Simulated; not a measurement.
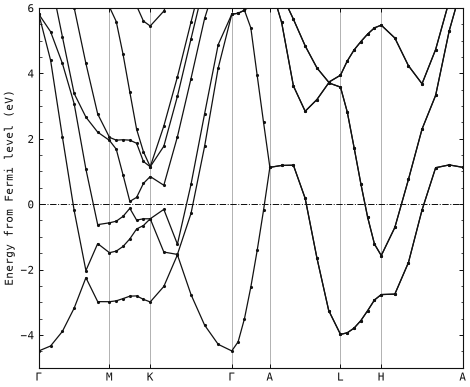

Band structure of hcp Pb, space group P6_3/mmc, 2 atoms in the cell (a = 3.480 Å, c = 5.590 Å (hexagonal axes)). Computed with an electronic-structure code: r2SCAN, all-electron LAPW, no spin polarisation, no spin-orbit coupling, 9×9×5 k mesh, Fermi-Dirac smearing of 0.05 eV. Energies are counted from the Fermi level. The path runs straight from each named point to the next. The path has few k points, so lines between them are rough.

A metal: bands cross the Fermi level along this path. At K the nearest levels lie 0.45 eV below and 0.84 eV above the Fermi level.

Spin-orbit coupling is left out, which matters for Pb. This isn't the form of Pb at room conditions, which is fcc. Bands are joined in order of energy, so crossings between the computed points show as kinks or gaps.

Cost: the r2SCAN band structure behind this (2 atoms in its input) needed 21 s of wall time on one thread of Arm Neoverse V1, with a peak memory of 0.43 GiB. The host was shared, so the time is rough. The program was a development build.
